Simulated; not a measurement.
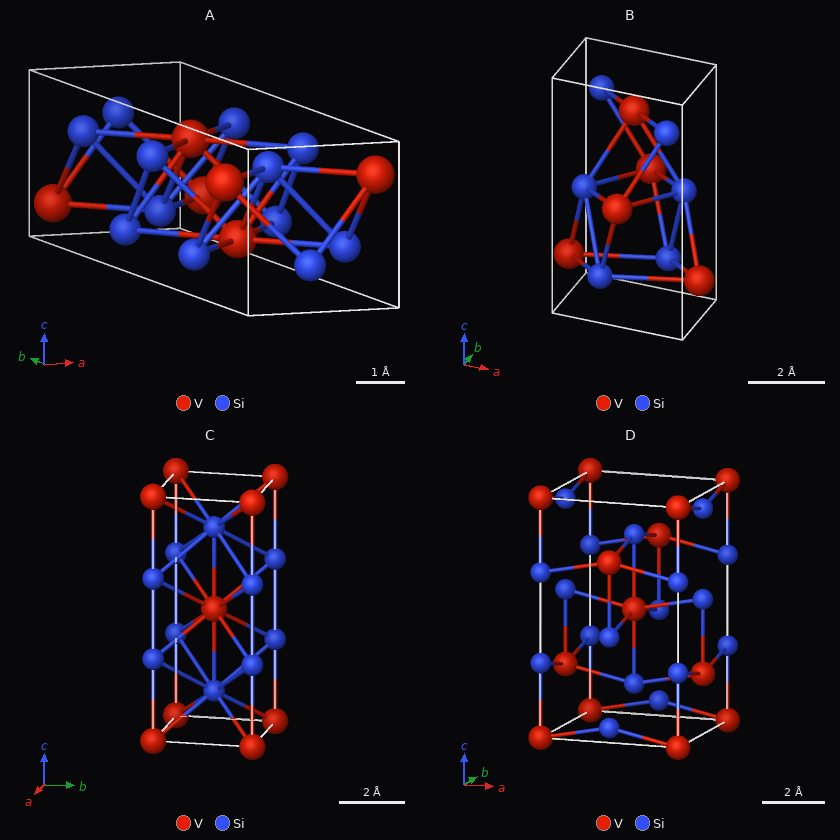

Four structures of VSi2, each relaxed to rest (conventional cells in solid outline, small ones repeated, each panel with its own scale). Method: DFT PBE, scalar-relativistic, plane waves, PAW, without spin polarisation.

**Give the type and space group of each panel.**

A: 12 atoms a cell on a base-centred orthorhombic lattice, Cmcm; B: 9 atoms a cell on a primitive hexagonal lattice, P6_222; C: 6 atoms a cell on a body-centred tetragonal lattice, I4/mmm; D: 12 atoms a cell on a body-centred tetragonal lattice, I4_1/amd.

**Which of these is lowest in energy, and how far above it do the others lie?**

B, then C (+68 meV/atom), A (+189 meV/atom) and D (+750 meV/atom), energies at zero smearing.

**Collect the results in a table.**

| panel | structure | E − E(lowest) (meV/atom) | volume (Å³/atom) | gap (eV) |
| --- | --- | --- | --- | --- |
| B | P6_222 | 0 | 12.8 | metal |
| C | I4/mmm | 68 | 12.8 | metal |
| A | Cmcm | 189 | 13.2 | metal |
| D | I4_1/amd | 750 | 15.3 | metal |

Some of these may be structure types tried for this composition rather than known phases, and the most stable form need not be among them. Gaps are taken on the k-mesh, the band path or extra points of each run.

Cost: 4 timed runs behind this (PBE cell relaxation; inputs of 3 to 9 atoms) needed 41 s to 3.5 min of wall time each, on 1 to 4 threads of various Arm Neoverse and Intel Xeon processors. Launch command of the longest: `dft run input.yaml --threads 1 --pin off --max-ram 2560MiB --backend cpu --events-out ev --progress --plain --runs-dir out`. The hosts were shared, so the times are rough. The program was a development build.
